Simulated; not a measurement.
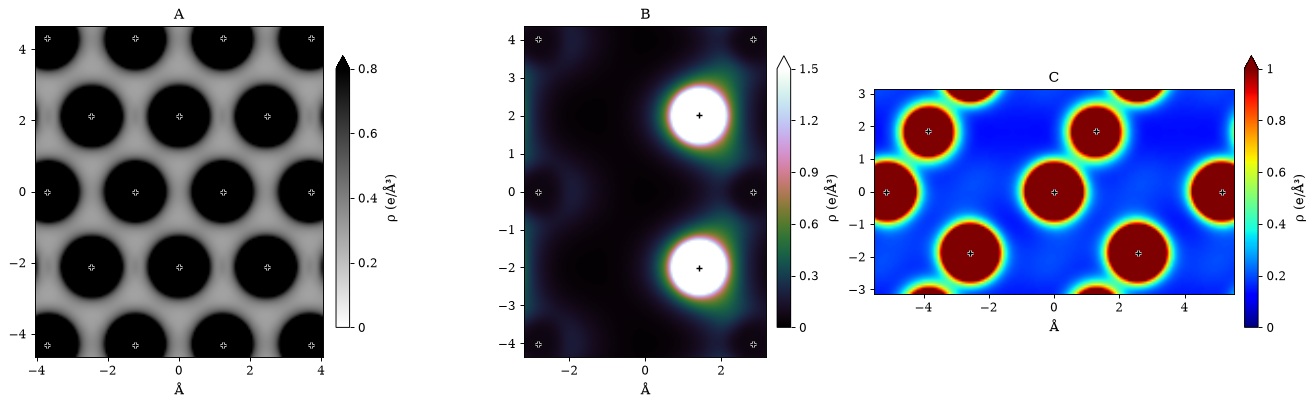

The valence pseudo-density of 3 systems, each on a plane through atoms (crosses mark nuclei in the plane).

The calculation used DFT PBEsol, scalar-relativistic, plane waves, PAW.

System 1: FeCo3, the (011̄) plane of the cell of the magnetic structure. Space group P4/mmm; a cell that goes back to a database of computed crystals (as listed there, or changed since), not necessarily the ambient phase; not relaxed (largest force 0.3 eV/Å); computed pressure about −13 GPa in this cell; spin-polarised.

System 2: AlAs, the (011) plane of the conventional cell. Space group F-43m.

```yaml
crystal:
  lattice:
    - [5.67460, 0.00000, 0.00000]
    - [0.00000, 0.00000, -5.67460]
    - [0.00000, 5.67460, 0.00000]
  atoms:
    - { symbol: Al, position: [0.50000, 0.50000, 0.00000] }
    - { symbol: Al, position: [0.00000, 0.50000, 0.50000] }
    - { symbol: Al, position: [0.00000, 0.00000, 0.00000] }
    - { symbol: Al, position: [0.50000, 0.00000, 0.50000] }
    - { symbol: As, position: [0.75000, 0.75000, 0.25000] }
    - { symbol: As, position: [0.25000, 0.75000, 0.75000] }
    - { symbol: As, position: [0.25000, 0.25000, 0.25000] }
    - { symbol: As, position: [0.75000, 0.25000, 0.75000] }
```

System 3: Zr3O, the (11̄0) plane of the conventional cell. Space group P6₃22.

```yaml
crystal:
  lattice:
    - [5.58339, 0.00000, 0.00000]
    - [-2.79170, 4.83536, 0.00000]
    - [0.00000, 0.00000, 5.15593]
  atoms:
    - { symbol: Zr, position: [0.33939, 0.00000, 0.00000] }
    - { symbol: Zr, position: [0.33939, 0.33939, 0.50000] }
    - { symbol: Zr, position: [0.00000, 0.33939, 0.00000] }
    - { symbol: Zr, position: [0.66061, 0.00000, 0.50000] }
    - { symbol: Zr, position: [0.66061, 0.66061, 0.00000] }
    - { symbol: Zr, position: [0.00000, 0.66061, 0.50000] }
    - { symbol: O, position: [0.33333, 0.66667, 0.25000] }
    - { symbol: O, position: [0.66667, 0.33333, 0.75000] }
```

> Which map belongs to which system?

Panel A is system 1, FeCo3: the plane holds Fe and Co. Co–Co (2.47 Å): ρ is about 0.38 e/Å³ halfway. Panel B is system 2, AlAs: the plane holds Al and As. Al–As (2.46 Å): the density is about 0.47 e/Å³ at the midpoint. Panel C is system 3, Zr3O: the plane holds Zr and O. Zr–O (2.25 Å): ρ is about 0.45 e/Å³ halfway.

Run times: 3 timed runs behind this (PBEsol single point; inputs of 2 to 8 atoms) needed 6.4 s to 5.3 min of wall time each, on 1 to 2 threads of various Arm Neoverse and Intel Xeon processors. Launch command of the longest: `dft run input.yaml --threads 1 --pin off --max-ram 2560MiB --backend cpu --events-out ev --progress --plain --runs-dir out`. The hosts were shared with other jobs. The program was a development build.
